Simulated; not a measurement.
**What a change does: band-structure calculation on Rh**

System: Rh (R-3m, 1 atom in the cell).
Method of run A: DFT, LDA, all-electron LAPW, scalar-relativistic, no spin polarisation.

The structure derives from an entry of the Crystallography Open Database. Text and figures count atoms from 1; the logs count them from 0 in places.

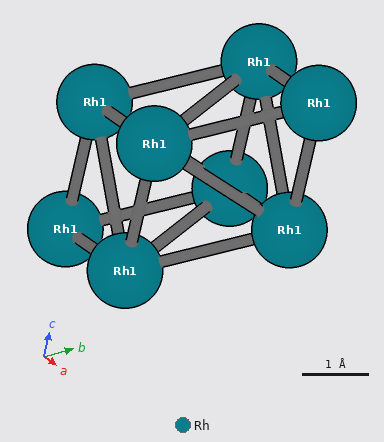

Figure 1. The input geometry (ball-and-stick view of the cell of the calculation, seen slightly off an axis; atoms are numbered from 1 in the order of the input). An atom can appear more than once, as a periodic image. Near neighbours in the periodic cell (some may lie outside the picture): Rh has 12 Rh at 2.68 to 2.70 Å.

### Input file, run A
```yaml
crystal:
  lattice:
    - [-0.0190155, 1.89204225, 1.89204225]
    - [1.89204225, -0.0190155, 1.89204225]
    - [1.89204225, 1.89204225, -0.0190155]
  atoms:
    - { symbol: Rh, position: [0.0, 0.0, 0.0] }
kpoints:
  mp_grid: { grid: [16, 16, 16] }
  band_path:
    path:
      - [0.0, 0.0, 0.0]
      - [0.5, 0.5, 0.5]
      - [0.2525443832, 0.5, 0.7474556168]
      - [-0.2525443832, 0.2525443832, 0.5]
      - [0.0, 0.0, 0.5]
      - [0.0, 0.0, 0.0]
      - [-0.3762721916, 0.0, 0.3762721916]
      - [0.0, 0.3762721916, 0.6237278084]
      - [0.0, 0.5, 0.5]
    npoints: 5
scf:
  occupations: { method: fermi_dirac, width: 0.03 }
hamiltonian:
  xc: lda
  pseudopotentials: { kind: all_electron, lapw: { basis_error: 0.00025 } }
output:
  forces: true
  stress: true
  eigenvalues: true
```

Launched with:
```bash
dft run input.yaml --threads 1 --pin off --max-ram 3072MiB --backend cpu --events-out ev --progress --plain --runs-dir out
```

Hardware: 1 thread of Intel Xeon (Granite Rapids), 64 GiB of memory available, shared host.

### Output, shortened to warnings, some set-up lines, iterations and results (run A)
```
Basis set: ecut = 320.6130071058953 eV, 169 PW (Γ), exchange–correlation at level 2
Symmetry: 12 space group operations
k-points: 417 of 4096
Initial density: superposition of atomic densities (chi_scale 0.1, normalization cell)
[...]
SCF iter   1: F=—  HF=-130063.724342 eV  |F-HF|=—  |Δ(HF+E_count)|=         —  Δρ=3.93e-2  dr2=1.06e-1  ethr=3.91e-4  ⟨swp⟩=2.9  Hψ=49124  notcnv=0
SCF iter   2: F=—  HF=-130063.231868 eV  |F-HF|=—  |Δ(HF+E_count)|=   4.92e-1  Δρ=4.41e-3  dr2=2.20e-3  ethr=8.13e-6  ⟨swp⟩=2.0  Hψ=38707  notcnv=0
SCF iter   3: F=—  HF=-130063.180236 eV  |F-HF|=—  |Δ(HF+E_count)|=   5.16e-2  Δρ=6.01e-3  dr2=3.09e-3  ethr=8.13e-6  ⟨swp⟩=2.7  Hψ=22887  notcnv=0
SCF iter   4: F=—  HF=-130063.177334 eV  |F-HF|=—  |Δ(HF+E_count)|=         —  Δρ=7.72e-4  dr2=5.54e-5  ethr=8.13e-6  ⟨swp⟩=2.0  Hψ=20739  notcnv=0
SCF iter   5: F=—  HF=-130063.177311 eV  |F-HF|=—  |Δ(HF+E_count)|=   2.27e-5  Δρ=8.12e-5  dr2=5.65e-7  ethr=2.05e-7  ⟨swp⟩=2.0  Hψ=20742  notcnv=0
SCF iter   6: F=-130063.177311 eV  HF=-130063.177312 eV  |F-HF|=2.63e-8  |Δ(HF+E_count)|=   1.55e-7  Δρ=3.65e-6  dr2=1.15e-9  ethr=2.09e-9  ⟨swp⟩=2.1  Hψ=20807  notcnv=0
SCF 1 converged in 6 iterations: F = -130063.177311 eV  dr2 = 1.15e-9
NSCF: frozen V_eff on 41 k-points
SCF converged after 6 iterations
Free energy (F): -130063.177311 eV
Harris-Foulkes:  -130063.177312 eV  (|F-HF|=2.63e-8)
Internal energy: -130063.172782 eV  (E = F + TS)
E sigma→0 (E₀):  -130063.175047 eV
Entropy (-TS):   -0.004529 eV (-4.529 meV/atom)
Fermi energy:    24.248281 eV
--- Per-component energies (eV) ---
  E_band       = -2781.074625
  E_kinetic    = 135450.119616
  E_xc         = -3654.539264
  E_electrostatic = -261858.753135  (all electrons and nuclei)
  E_smearing   = -0.004529  (= −TS)
  E_closure    = 0.000000  (closes the sum)
  E_atoms      = -130054.476644  (free atoms, spherical and without spin; not in F)
  Σ components = -130063.177311   (vs F -130063.177311, Δ=0.00e0)
  Basis errors (estimates in eV, not in F): energy 5.3e-5 per atom: plane waves 4.5e-5 (2.3e-5 summed), levels above the bands 9.1e-281, relativity 4.4e-9, radial functions 7.7e-6, core shells 3.7e-7; eigenvalues (radial functions only) 2.4e-7; not estimated: angular momenta, meshes, grids; target …
--- Forces (eV/Å), atoms counted from 1 ---
  atom   1  Rh    -0.00000000     0.00000000     0.00000000
  max |Σ_I F_I| component: 1.64e-32 eV/Å
--- Stress (GPa, compression-positive) ---
      -11.094782       1.954425       1.954425
        1.954425     -11.094782       1.954425
        1.954425       1.954425     -11.094782
  P = ⅓ Tr σ = -11.0948 GPa (-110.948 kbar)
```

For run B the input was changed thus:
```diff
-    - [-0.0190155, 1.89204225, 1.89204225]
-    - [1.89204225, -0.0190155, 1.89204225]
-    - [1.89204225, 1.89204225, -0.0190155]
+    - [-0.038031, 1.8825345, 1.8825345]
+    - [1.8825345, -0.038031, 1.8825345]
+    - [1.8825345, 1.8825345, -0.038031]
-      - [0.2525443832, 0.5, 0.7474556168]
-      - [-0.2525443832, 0.2525443832, 0.5]
+      - [0.2551801333, 0.5, 0.7448198667]
+      - [-0.2551801333, 0.2551801333, 0.5]
-      - [-0.3762721916, 0.0, 0.3762721916]
-      - [0.0, 0.3762721916, 0.6237278084]
+      - [-0.3775900666, 0.0, 0.3775900666]
+      - [0.0, 0.3775900666, 0.6224099334]
```

What does this change do to the results?

With the same functional and potentials, run B lies 7.5 meV per atom higher. The pressure goes from −11.09 to −10.79 GPa. The number of SCF iterations is the same.

### Output, shortened to warnings, some set-up lines, iterations and results (run B)
```
Basis set: ecut = 324.05213690832846 eV, 169 PW (Γ), exchange–correlation at level 2
Symmetry: 12 space group operations
k-points: 417 of 4096
Initial density: superposition of atomic densities (chi_scale 0.1, normalization cell)
[...]
SCF iter   1: F=—  HF=-130063.715352 eV  |F-HF|=—  |Δ(HF+E_count)|=         —  Δρ=4.05e-2  dr2=1.14e-1  ethr=3.45e-4  ⟨swp⟩=2.9  Hψ=55266  notcnv=0
SCF iter   2: F=—  HF=-130063.222669 eV  |F-HF|=—  |Δ(HF+E_count)|=   4.93e-1  Δρ=4.91e-3  dr2=2.75e-3  ethr=8.34e-6  ⟨swp⟩=2.0  Hψ=45349  notcnv=0
SCF iter   3: F=—  HF=-130063.172796 eV  |F-HF|=—  |Δ(HF+E_count)|=   4.99e-2  Δρ=6.36e-3  dr2=3.53e-3  ethr=8.34e-6  ⟨swp⟩=2.5  Hψ=26907  notcnv=0
SCF iter   4: F=—  HF=-130063.169866 eV  |F-HF|=—  |Δ(HF+E_count)|=         —  Δρ=7.71e-4  dr2=5.65e-5  ethr=8.34e-6  ⟨swp⟩=2.0  Hψ=24911  notcnv=0
SCF iter   5: F=—  HF=-130063.169838 eV  |F-HF|=—  |Δ(HF+E_count)|=   2.75e-5  Δρ=9.22e-5  dr2=7.24e-7  ethr=1.71e-7  ⟨swp⟩=2.0  Hψ=24911  notcnv=0
SCF iter   6: F=-130063.169838 eV  HF=-130063.169838 eV  |F-HF|=5.91e-8  |Δ(HF+E_count)|=   1.39e-7  Δρ=8.59e-6  dr2=8.48e-9  ethr=2.19e-9  ⟨swp⟩=2.1  Hψ=24960  notcnv=0
SCF 1 converged in 6 iterations: F = -130063.169838 eV  dr2 = 8.48e-9
NSCF: frozen V_eff on 41 k-points
SCF converged after 6 iterations
Free energy (F): -130063.169838 eV
Harris-Foulkes:  -130063.169838 eV  (|F-HF|=5.91e-8)
Internal energy: -130063.165096 eV  (E = F + TS)
E sigma→0 (E₀):  -130063.167467 eV
Entropy (-TS):   -0.004743 eV (-4.743 meV/atom)
Fermi energy:    24.256155 eV
--- Per-component energies (eV) ---
  E_band       = -5506.140246
  E_kinetic    = 135450.196188
  E_xc         = -3654.550796
  E_electrostatic = -261858.810487  (all electrons and nuclei)
  E_smearing   = -0.004743  (= −TS)
  E_closure    = -0.000000  (closes the sum)
  E_atoms      = -130054.476644  (free atoms, spherical and without spin; not in F)
  Σ components = -130063.169838   (vs F -130063.169838, Δ=0.00e0)
  Basis errors (estimates in eV, not in F): energy 5.4e-5 per atom: plane waves 4.6e-5 (2.4e-5 summed), levels above the bands 9.9e-279, relativity 4.7e-9, radial functions 8.2e-6, core shells 1.5e-8; eigenvalues (radial functions only) 4.3e-7; not estimated: angular momenta, meshes, grids; target …
--- Forces (eV/Å), atoms counted from 1 ---
  atom   1  Rh     0.00000000    -0.00000000    -0.00000000
  max |Σ_I F_I| component: 5.75e-32 eV/Å
--- Stress (GPa, compression-positive) ---
      -10.786748       3.969532       3.969532
        3.969532     -10.786748       3.969532
        3.969532       3.969532     -10.786748
  P = ⅓ Tr σ = -10.7867 GPa (-107.867 kbar)
```

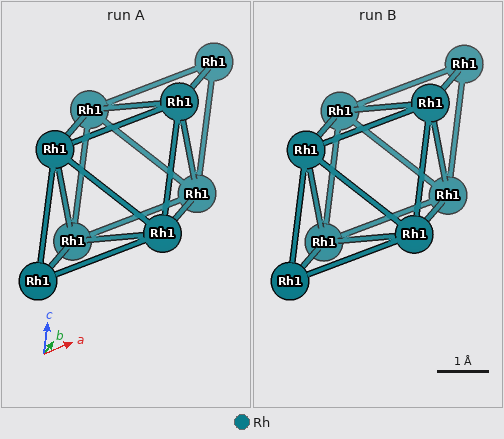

Figure 2. The two input geometries at one scale (ball-and-stick view of the cell of the calculation, seen slightly off an axis). The atoms keep their places relative to the cell (all moves are under 0.005 Å). The drawn cell changes at constant volume: a = b = c 2.676 → 2.663 Å (−0.5 %), α 60.7° → 61.3°, β 60.7° → 61.3°, γ 60.7° → 61.3°. Among the contacts that change: Rh1–Rh1 2.703 → 2.716 Å.

### The two runs side by side

```tsv
quantity	run A	run B
outcome	converged	converged
free energy per atom (eV)	−130063.1773	−130063.1698
energy per atom, smearing taken to zero (eV)	−130063.1750	−130063.1675
pressure (GPa)	−11.09	−10.79
largest force (eV/Å)	0.000	0.000
SCF iterations	6	6
irreducible k-points	417	417
plane waves at Γ	169	169
wall time (shared host)	23 s	24 s
```

For run A: The cell is under a tension of 11.1 GPa at this level, so it is not at its volume of zero pressure. For run B: The cell is under a tension of 10.8 GPa at this level, so it is not at its volume of zero pressure.
